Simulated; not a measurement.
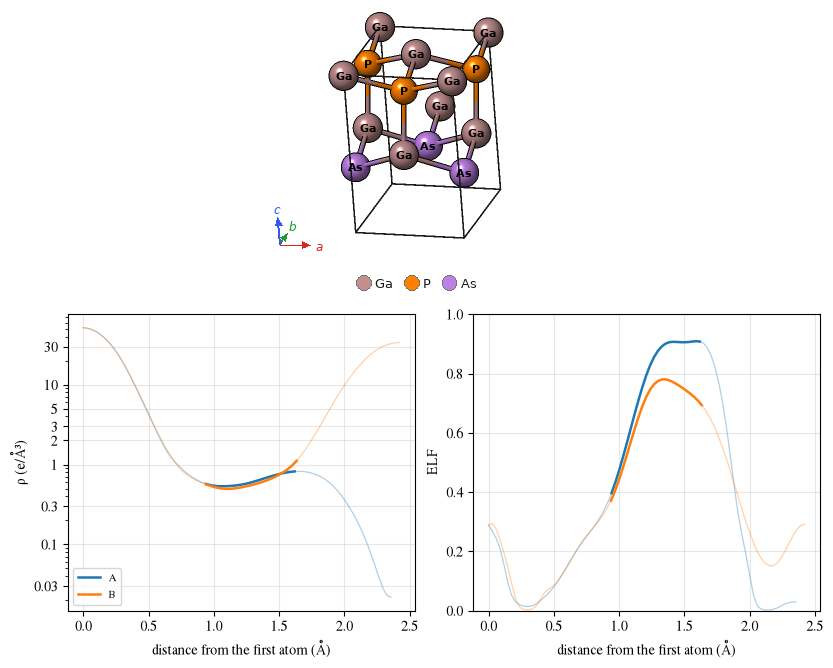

Figure 1: Ga$_{2}$AsP. Valence electron density and ELF along straight lines between neighbouring atoms. Thin, pale parts lie inside the atomic spheres. The structure is drawn too.

Space group R3m; a cell that goes back to a database of computed crystals (as listed there, or changed since), not necessarily the ambient phase.

The calculation used an electronic-structure code, DFT PBEsol, scalar-relativistic, plane waves, PAW.

The density is the valence pseudo-density of a PAW calculation; it isn't the true density close to the nuclei.

The calculation's input:

```
crystal:
  lattice:
    - [-1.9610798119, 3.3966898719, 0.0]
    - [-5.8832394356, -3.3966898719, 0.0]
    - [1.9610798119, 1.1322299573, 6.4086276822]
  atoms:
    - { symbol: Ga, position: [0.5, 0.497503383, 0.9925101491] }
    - { symbol: Ga, position: [1.0, 0.997503383, 0.9925101491] }
    - { symbol: Ga, position: [0.5, 0.0025786384, 0.5077359153] }
    - { symbol: Ga, position: [1.0, 0.5025786384, 0.5077359153] }
    - { symbol: P, position: [0.5, 0.1251109481, 0.8753328444] }
    - { symbol: P, position: [0.0, 0.6251109481, 0.8753328444] }
    - { symbol: As, position: [0.5, 0.6248070204, 0.3744210613] }
    - { symbol: As, position: [1.0, 0.1248070204, 0.3744210613] }
basis:
  ecutwfc: 420
kpoints:
  mp_grid: { grid: [8, 4, 4] }
hamiltonian:
  xc: pbesol
scf:
  occupations: { method: gaussian, width: 0.05 }
output:
  forces: true
  stress: true
  eigenvalues: true
  write_density: true
  write_potential: true
  elf: true
  volumetric_format: npy
```

Launched as:

```sh
dft run input.yaml --threads 2 --pin off --max-ram 5120MiB --backend cpu --events-out ev --progress --plain --runs-dir out
```

> Which curve belongs to which contact (Ga–As and Ga–P)? The first atom named is at distance zero.

Curve A: Ga–P (2.36 Å): the density is about 0.55 e/Å³ at the midpoint; the ELF peaks at about 0.90 in the valence shell of P, 0.8 Å from its nucleus, and is about 0.75 at the midpoint. Curve B: Ga–As (2.42 Å): ρ at the midpoint is about 0.52 e/Å³; the ELF peaks at about 0.80 between the atoms; localised, covalent bonding.

The PBEsol single point behind this (8 atoms in its input) needed 22 s on 2 threads of Intel Xeon Platinum 8488C (Sapphire Rapids), with a peak memory of 0.71 GiB. The host was shared with other jobs. The program was a development build.
